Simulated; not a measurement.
Read the following structure.

```
Ca C
1.0
     3.88956    0.00000    0.00000
     0.00000    3.88956    0.00000
     0.00000    0.00000    6.39157
Ca C
2 4
Cartesian
  0.0000 0.0000 0.0000
  1.9448 1.9448 3.1958
  1.9448 1.9448 0.6302
  0.0000 0.0000 2.5656
  0.0000 0.0000 3.8260
  1.9448 1.9448 5.7614
```

Q: Before looking at a picture, describe the arrangement of atoms.

A: The compound is CaC2. The lattice is body-centred tetragonal and the space group I4/mmm (No. 139). In the cell are 2 Ca, 4 C, which makes 2 formula units. Ca is linked to ten C at 2.57 to 2.82 Å. The neighbours of C are five Ca and one C (2.57 to 2.82 Å to Ca, 1.26 Å to C). The bonds build a three-dimensional framework.

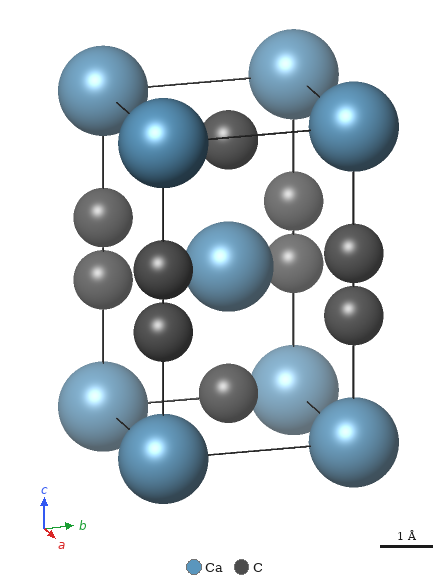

Spheres-only representation of a periodic structure, projected slightly off an axis. The frame is the conventional unit cell; atoms at its boundary are shown with their periodic copies.

The structure was taken from a structure listed in the Materials Project. Earlier steps of the study may have refined or changed the cell and positions. A calculation with the program used it as input.

Cost: the PBE phonon run behind this took 22 s of wall time on 2 threads of Arm Neoverse V1, with a peak memory of 0.51 GiB. Command: `dft run input.yaml --threads 2 --pin off --max-ram 5120MiB --backend cpu --events-out ev --progress --plain --runs-dir out`. The host was shared, and the program was a development build.
